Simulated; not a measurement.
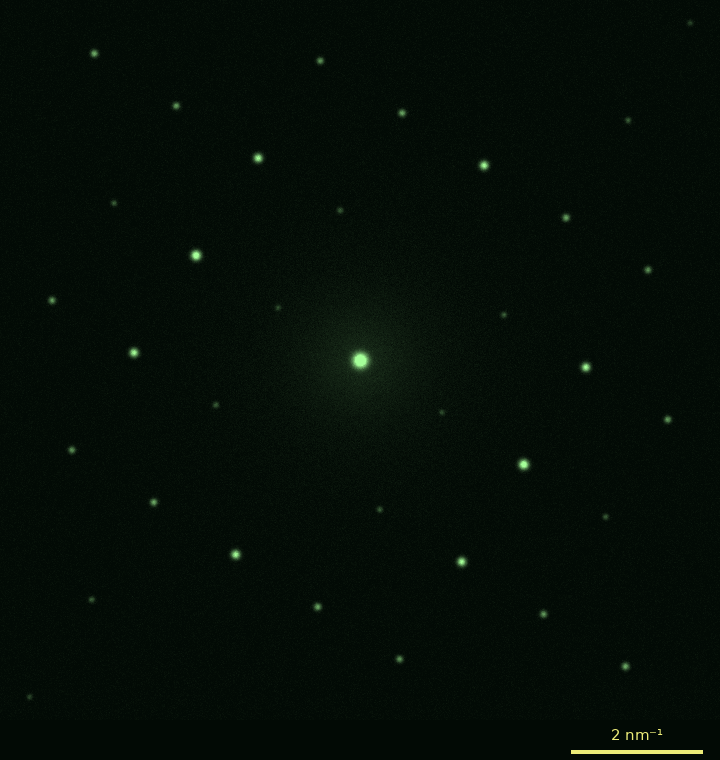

Computed electron diffraction pattern, 200 kV, single scattering only, B = 0.8 Å².

Phase: KClO3, space group P2_1/m (No. 11), a = 4.705 Å, b = 5.658 Å, c = 7.081 Å, β = 108.37°. Structure: a calculation's input based on an entry of the Crystallography Open Database (the cell may be rescaled by a few per cent).

Which low-index zone axis gives this pattern?

The spots form a rectangular net whose two shortest vectors correspond to d = 6.72 Å and 5.66 Å, 90.0° apart. They index as 0 0 1 (weak) and 0 1 0 (itself extinct), so the zone axis is ±[100].

Which reflections of this zone are missing, and why?

A screw axis extinguishes reflections such as 0 1 0, 0 3 0. In a thicker crystal double diffraction can put intensity into those places emptied by glide planes or screw axes that lie on the net of the visible spots, but never into those emptied by centring.
